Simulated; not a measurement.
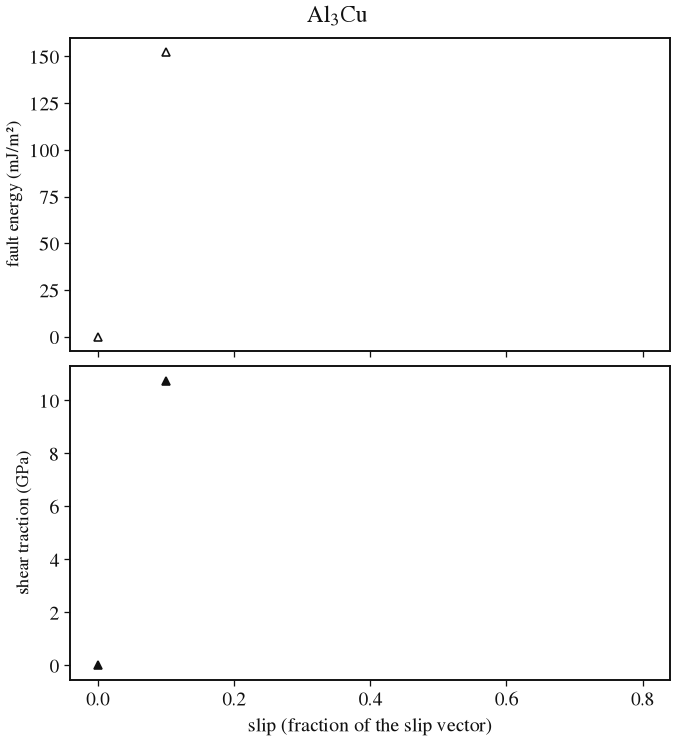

The figure shows the fault energy and shear traction against slip for Al₃Cu, space group P4/mmm (No. 123).

The given structure:
```
CELL_PARAMETERS angstrom
-2.77968 0.00000 0.00000
0.00000 -2.77968 0.00000
0.00000 0.00000 15.20591
ATOMIC_POSITIONS crystal
Al 0.00000 0.00000 0.19485
Al 0.00000 0.00000 0.69485
Al 0.50000 0.50000 0.05519
Al 0.50000 0.50000 0.55519
Al 0.50000 0.50000 0.33451
Al 0.50000 0.50000 0.83451
Cu 0.00000 0.00000 0.94485
Cu 0.00000 0.00000 0.44485
```

Calculation: rigid slide of a crystal across a plane by tilting cell vector c, one fault a cell, unrelaxed, by plane-wave density functional theory with PAW datasets, free energies less that of the undisturbed cell; scalar-relativistic. Level: PBEsol, no spin polarisation.

```tsv
setting	value
wave cutoff	420 eV
k mesh	17×17×3
occupations	Gaussian
smearing width	0.15 eV
k shift	(0, 0, 0) (mesh steps)
start	relaxed
height of the cut	0 (fraction of cell vector c)
slip vector	(1, 0) (multiples of cell vectors a and b)
```

The points at slip 0.6 and 0.8 follow from computed ones by symmetry.

The points at slip 0.2, 0.4, 0.6 and 0.8 are left out of the plot. What values does the calculation give there?

```csv
slip (fraction of the slip vector),fault energy (mJ/m²),shear traction (GPa)
0.2,572.3,18.74
0.4,1630.7,13.60
0.6,1630.7,-13.60
0.8,572.3,-18.74
```

Run times: 4 of the runs behind this (PBEsol single point; inputs of 8 atoms) took 14 to 65 s of wall time each, on 2 threads of Arm Neoverse V2. Launch command: `dft run input.yaml --threads 2 --pin off --max-ram 5120MiB --backend cpu --events-out ev --progress --plain --runs-dir out`. The hosts were shared, and the program was a development build.
